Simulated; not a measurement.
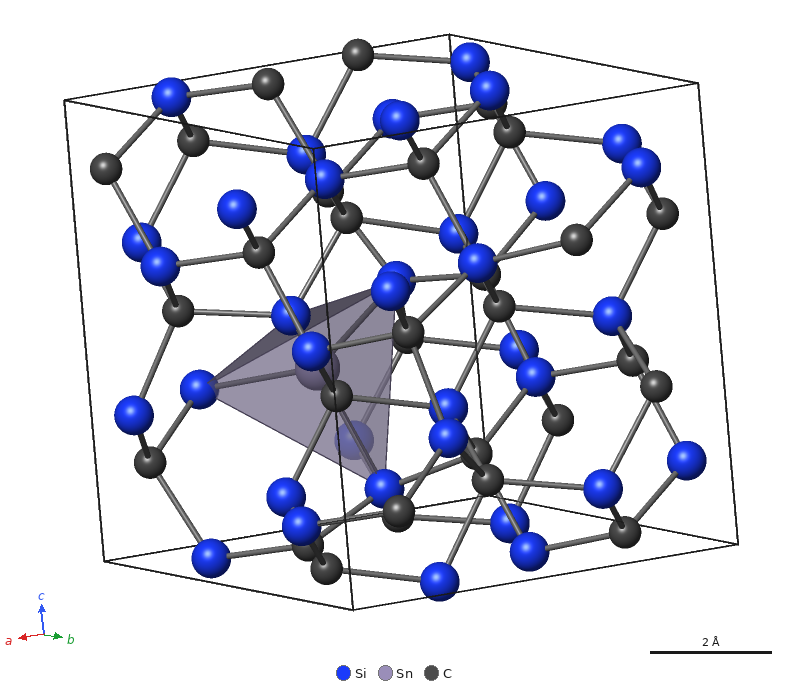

View from a general direction, drawn as a polyhedral model. The simulation cell is outlined; an atom on or near a face, edge or corner is repeated at each equivalent position. A few atoms beyond the faces are included. Cell: a = 7.999 Å, b = 7.999 Å, c = 7.999 Å, α = 84.05°, β = 84.05°, γ = 84.05°.

- The formula is Si₂₄SnC₂₃.
- Its lattice is rhombohedral (trigonal R), its space group R3 (No. 146).
- In the cell are 24 Si, 1 Sn, 23 C, which makes 1 formula unit.
- The polyhedra are SnSi4 tetrahedra; they share no atoms with one another.
- About every Sn there are four Si in a tetrahedral arrangement at about 2.3 Å. The neighbours of C are four Si in a distorted tetrahedral arrangement at about 1.8 to 1.9 Å.
- Counting contacts within bonding distance, the coordination numbers are Si 4.
- The bonds build a three-dimensional framework.

The model was built from a structure listed in the Materials Project, repeated into a supercell with a point defect put in. The atoms were relaxed in a fixed cell with DFT PBE, scalar-relativistic, plane waves, PAW.

Cost: a run of the PBE relaxation behind this (48 atoms in its input) needed 53 s of wall time on 4 threads of Arm Neoverse V1, with a peak memory of 1 GiB. Launch command: `dft run input.yaml --threads 4 --pin off --max-ram 6144MiB --backend cpu --events-out ev --progress --plain --runs-dir out`. The host was shared, so the time is rough. The program was a development build.
